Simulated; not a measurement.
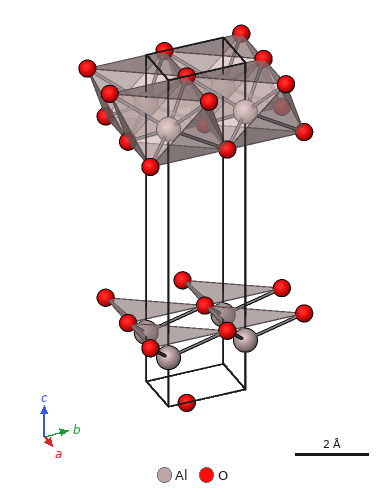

A polyhedral rendering, viewed slightly off an axis. The edges of the conventional unit cell are marked. A few atoms beyond the faces are included.

Al2O3, space group P3m1 (No. 156), a = 2.88 Å, b = 2.88 Å, c = 9.34 Å, α = 90.00°, β = 90.00°, γ = 120.00°.

Calculation details: unnamed code, DFT PBEsol, scalar-relativistic, plane waves, PAW; 420 eV cutoff, k-point mesh 9×9×4, Gaussian smearing of 0.05 eV, no spin polarisation.

### What is the electronic character?

A semiconductor at this level, with a gap of 2.80 eV on the k-mesh (the true edges may lie between mesh points, so the gap can be somewhat smaller).

### What is the pressure at this volume?

The computed pressure is 0.5 GPa (compressed: it would expand).

The structure was taken from a structure listed in the Materials Project. The cell was then strained or its atoms displaced on purpose. An electronic-structure calculation with the program was run on it.

At this level of theory the cell isn't at rest (force components up to 4.8 eV/Å), so its distances can differ from those at equilibrium, the more so the softer the solid.

Cost: the PBEsol single point behind this (5 atoms in its input) took 3.3 s of wall time on one thread (processor not recorded). The program was a development build.
